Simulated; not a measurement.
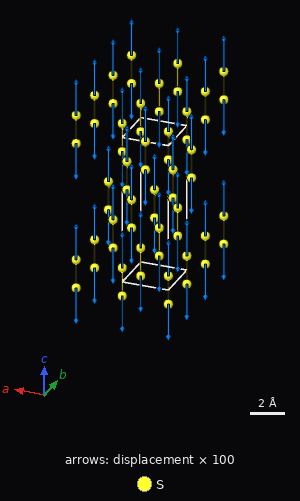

A relaxation of crystalline S (a generated structure, set up in Fmmm). The starting structure is drawn; blue arrows show the displacements (the part carried along by the change of the cell is left out), 100 times their true length.

Style: ball-and-stick. Shown: the cell of the calculation, repeated 2 × 3 × 1 with one cell outlined, from a free direction.

Case: Cl → S on all its sites, cell and atoms relaxed.

All numbers below come from DFT PBE+D3(BJ), scalar-relativistic, plane waves, PAW. (plane-wave cutoff 420 eV; k-point mesh 14 × 14 × 6; occupations gaussian; smearing width 0.1 eV; no spin polarisation; cell and atoms relaxed; force threshold 0.01 eV/Å; at most 60 steps)

Q: What did the optimiser do to the structure, and how much energy did it gain?

A: The largest moves relative to the cell, 0.025 Å, are those of S atoms. The volume changes by −1.0 %, with a = b 3.006 → 3.030 Å (+0.8 %), c 9.674 → 9.424 Å (−2.6 %). The space group stays Fmmm (No. 69). The energy falls by 9.4 meV per cell of the calculation in 3 accepted moves (4 points after the start). The largest force component goes from 0.023 to 0.0093 eV/Å. The pressure goes from 0.32 to 0.03 GPa. At 1 point the geometry stayed and the basis and grid were re-selected for the new cell (energy shift of less than 0.05 meV per cell of the calculation at most each time). Cost: 2.9 min on 1 thread of Arm Neoverse N1 (shared host), peak memory 0.54 GiB.
